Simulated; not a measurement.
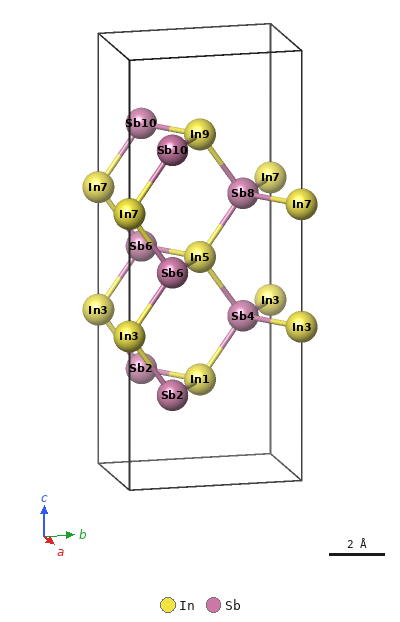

Figure 1. The input geometry of the first run (ball-and-stick view of the cell of the calculation, with the vacuum cut short, seen slightly off an axis; atoms are numbered from 1 in the order of the input). An atom can appear more than once, as a periodic image. Near neighbours in the periodic cell (some may lie outside the picture): In has 3 Sb at 2.84 Å; Sb has 3 In at 2.84 Å; In has 4 Sb at 2.84 Å; Sb has 4 In at 2.84 Å.

# InSb: a failed or faulty run and its cure

System: InSb (slab, 10 atoms in the cell).
Method of the first run: DFT r2SCAN, scalar-relativistic, plane waves, PAW, no spin polarisation.

The structure derives from an entry of the Crystallography Open Database. The run did not end well. Text and figures count atoms from 1; the logs count them from 0 in places.

### Input file, the first run
```yaml
crystal:
  lattice:
    - [4.6351943571, 0.0, 0.0]
    - [0.0, 6.555154724, 0.0]
    - [0.0, 0.0, 24.2703887141]
  atoms:
    - { symbol: In, position: [0.5, 0.5, 0.3090185365] }
    - { symbol: Sb, position: [0.0, 0.25, 0.3090185365] }
    - { symbol: In, position: [0.0, 0.0, 0.4045092682] }
    - { symbol: Sb, position: [0.5, 0.75, 0.4045092682] }
    - { symbol: In, position: [0.5, 0.5, 0.5] }
    - { symbol: Sb, position: [0.0, 0.25, 0.5] }
    - { symbol: In, position: [0.0, 0.0, 0.5954907318] }
    - { symbol: Sb, position: [0.5, 0.75, 0.5954907318] }
    - { symbol: In, position: [0.5, 0.5, 0.6909814635] }
    - { symbol: Sb, position: [0.0, 0.25, 0.6909814635] }
basis:
  ecutwfc: 500
kpoints:
  mp_grid: { grid: [8, 6, 1] }
hamiltonian:
  xc: r2scan
scf:
  occupations: { method: gaussian, width: 0.1 }
  max_iter: 2
output:
  forces: true
  stress: true
  eigenvalues: true
efield:
  axis: 3
  dipole_correction: true
  ramp_width: 0.04
```

Command:
```bash
dft run input.yaml --threads 2 --pin off --max-ram 5120MiB --backend cpu --events-out ev --progress --plain --runs-dir out
```

Hardware: 2 threads of AMD EPYC (Zen 5), 32 GiB of memory available, shared host.

### Output, shortened to warnings, some set-up lines, iterations and results (the first run)
```
Error: did not converge after 2 iterations: dr2 = 1.26e-1 (threshold 1.00e-7), under the density mixer `msr1`, which `scf.mixing.algorithm: auto` chose by the deck's other keys (type `scf.mixing.algorithm: msr1` to keep it); raise `scf.max_iter`, which need not help a stalled SCF, or adjust the mixing (`scf.mixing`) or, under a smearing, its width (`scf.occupations.width`, in either direction: …
Basis set: ecut = 500 eV, 18727 PW (Γ), exchange–correlation on 144×192×720 points (64 copies of the dense FFT grid, shifted against one another)
Symmetry: 2 space group operations
k-points: 20 of 48 (time reversal used)
Initial density: superposition of atomic densities (neutral atoms: chi_scale 0, normalization atom), corrected by the library's trained network
[...]
SCF iter   1: F=—  HF=-60554.181735 eV  |F-HF|=—  |Δ(HF+E_count)|=         —  Δρ=4.50e-3  dr2=1.93e-1  dr2_τ=2.61e-2  ethr=1.77e-3  p=0.000 e·Å  D=3.02e-14 V/Å  ΔV_dip=-0.00 …
SCF iter   2: F=—  HF=-60554.228512 eV  |F-HF|=—  |Δ(HF+E_count)|=   4.68e-2  Δρ=2.77e-3  dr2=1.26e-1  dr2_τ=1.74e-3  ethr=1.38e-4  p=0.000 e·Å  D=8.97e-7 V/Å  ΔV_dip=-0.00 …
Error: did not converge after 2 iterations: dr2 = 1.26e-1 (threshold 1.00e-7), under the density mixer `msr1`, which `scf.mixing.algorithm: auto` chose by the deck's other keys (type `scf.mixing.algorithm: msr1` to keep it); raise `scf.max_iter`, which need not help a stalled SCF, or adjust the …
```

What went wrong, and how is the input to be mended?

The run did not converge: “did not converge after 2 iterations: dr2 = 1.26e-1 (threshold 1.00e-7), under the density mixer `msr1`, which `scf.mixing.algorithm: auto` chose by the deck's other keys (type `scf.mixing.algorithm: msr1` to keep it) …” Its last values aren't those of a finished run.

A run of the same system that converges differs from this input as follows (lines with − go, lines with + come):
```diff
-  max_iter: 2
```

### Output, shortened to warnings, some set-up lines, iterations and results (the second run)
```
Basis set: ecut = 500 eV, 18727 PW (Γ), exchange–correlation on 144×192×720 points (64 copies of the dense FFT grid, shifted against one another)
Symmetry: 2 space group operations
k-points: 20 of 48 (time reversal used)
Initial density: superposition of atomic densities (neutral atoms: chi_scale 0, normalization atom), corrected by the library's trained network
[...]
SCF iter   1: F=—  HF=-60554.182562 eV  |F-HF|=—  |Δ(HF+E_count)|=         —  Δρ=4.59e-3  dr2=2.01e-1  dr2_τ=2.60e-2  ethr=1.77e-3  p=0.000 e·Å  D=3.02e-14 V/Å  ΔV_dip=-0.00 …
SCF iter   2: F=—  HF=-60554.229933 eV  |F-HF|=—  |Δ(HF+E_count)|=   4.74e-2  Δρ=2.83e-3  dr2=1.30e-1  dr2_τ=1.77e-3  ethr=1.43e-4  p=0.000 e·Å  D=6.45e-6 V/Å  ΔV_dip=-0.00 …
SCF iter   3: F=—  HF=-60554.192679 eV  |F-HF|=—  |Δ(HF+E_count)|=   3.73e-2  Δρ=6.21e-4  dr2=7.64e-3  dr2_τ=1.31e-4  ethr=9.26e-5  p=0.000 e·Å  D=1.63e-7 V/Å  ΔV_dip=-0.00 …
SCF iter   4: F=—  HF=-60554.191907 eV  |F-HF|=—  |Δ(HF+E_count)|=   7.73e-4  Δρ=2.53e-4  dr2=8.71e-4  dr2_τ=2.00e-5  ethr=5.46e-6  p=-0.000 e·Å  D=-3.69e-7 V/Å  ΔV_dip=0.00 …
SCF iter   5: F=—  HF=-60554.191810 eV  |F-HF|=—  |Δ(HF+E_count)|=   9.65e-5  Δρ=6.56e-5  dr2=4.94e-5  dr2_τ=2.03e-6  ethr=6.22e-7  p=-0.000 e·Å  D=-4.16e-8 V/Å  ΔV_dip=0.00 …
SCF iter   6: F=—  HF=-60554.191925 eV  |F-HF|=—  |Δ(HF+E_count)|=   1.15e-4  Δρ=2.87e-5  dr2=2.05e-5  dr2_τ=3.01e-7  ethr=3.53e-8  p=-0.000 e·Å  D=-1.17e-8 V/Å  ΔV_dip=0.00 …
SCF iter   7: F=—  HF=-60554.191929 eV  |F-HF|=—  |Δ(HF+E_count)|=   4.65e-6  Δρ=1.12e-5  dr2=1.41e-6  dr2_τ=4.04e-8  ethr=1.47e-8  p=0.000 e·Å  D=3.99e-8 V/Å  ΔV_dip=-0.00 …
SCF iter   8: F=—  HF=-60554.191930 eV  |F-HF|=—  |Δ(HF+E_count)|=   7.06e-7  Δρ=4.10e-6  dr2=1.18e-7  dr2_τ=4.53e-9  ethr=1.00e-9  p=0.000 e·Å  D=2.95e-8 V/Å  ΔV_dip=-0.00 …
SCF iter   9: F=-60554.191930 eV  HF=-60554.191930 eV  |F-HF|=6.39e-9  |Δ(HF+E_count)|=   2.03e-7  Δρ=1.17e-6  dr2=1.24e-8  dr2_τ=6.09e-10  ethr=7.14e-11  p=0.000 e·Å  …
SCF 1 converged in 9 iterations: F = -60554.191930 eV  dr2 = 1.24e-8
SCF converged after 9 iterations
Free energy (F): -60554.191930 eV
Harris-Foulkes:  -60554.191930 eV  (|F-HF|=6.39e-9)
Internal energy: -60554.184457 eV  (E = F + TS)
E sigma→0 (E₀):  -60554.188194 eV
Entropy (-TS):   -0.007473 eV (-0.747 meV/atom)
Fermi energy:    0.846270 eV
Dipole field:    D = 0.000000 V/Å  (p = 0.000000 e·Å, saw-weighted, corrected)
Work function:   Φ+ = 4.5636 eV   Φ− = 4.5636 eV
Levels:          The Fermi level and band energies are counted from a zero that moves with the ramp; work functions are not
--- Per-component energies (eV) ---
  E_band       = -2267.524609
  E_kinetic    = 2239.127314
  E_local      = -82563.464230  (includes V_loc(G=0)·N_el)
  E_nonlocal   = 3654.498959
  E_hartree    = 39735.770655
  E_xc         = -1635.817849
  E_vxc        = -1040.771710  (∫ρ·V_xc dr)
  E_paw        = -43932.879780  (= ΣΔE_a)
  E_vpaw       = -4101.186101  (= ΣTr[D̂ρ^β])
  E_aug_tail   = 0.000035  (compensation charges beyond the density's cutoff)
  E_vtau       = 72.730318  (kinetic-family band-sum trace: ∫τ·v_τ [+ j·A + Jᵃ·Aᵃ] dr)
  E_efield     = 0.000000  (sawtooth field / dipole correction)
  E_vefield    = 0.000000  (∫n·V_field dr)
  E_ewald      = 21941.222525
  E_core_change = 7.357914  (= ΣΔE_core)
  E_smearing   = -0.007473  (= −TS)
  E_closure    = -0.000000  (closes the sum)
  Σ components = -60554.191930   (vs F -60554.191930, Δ=0.00e0)
--- Forces (eV/Å), atoms counted from 1 ---
  atom   1  In     0.00000000    -0.78272756     0.89793763
  atom   2  Sb     0.00000000     0.11800091    -1.06534384
  atom   3  In     0.00000000     0.33835966     0.18006100
  atom   4  Sb     0.00000000     0.49059008    -0.25621887
  atom   5  In     0.00000000    -0.37393480    -0.00000004
  atom   6  Sb     0.00000000     0.04547676    -0.00000002
  atom   7  In     0.00000000     0.33835969    -0.18006089
  atom   8  Sb     0.00000000     0.49059008     0.25621888
  atom   9  In     0.00000000    -0.78272758    -0.89793763
  atom  10  Sb     0.00000000     0.11800082     1.06534385
  max |Σ_I F_I| component: 1.19e-5 eV/Å
--- Stress (GPa, compression-positive) ---
       -0.383082       0.000000       0.000000
        0.000000      -0.417677       0.000000
        0.000000       0.000000       0.413893
  P = ⅓ Tr σ = -0.1290 GPa (-1.290 kbar)
```

### The two runs side by side

| quantity | the first run | the second run |
| --- | --- | --- |
| outcome | not converged | converged |
| free energy per atom (eV) | – | −6055.4192 |
| gap on the mesh (eV) | – | 0.00 |
| work function (eV) | – | 4.56 |
| largest force (eV/Å) | – | 1.191 |
| SCF iterations | – | 9 |
| irreducible k-points | – | 20 |
| plane waves at Γ | – | 18727 |
| wall time (shared host) | 33 s | 46 s |
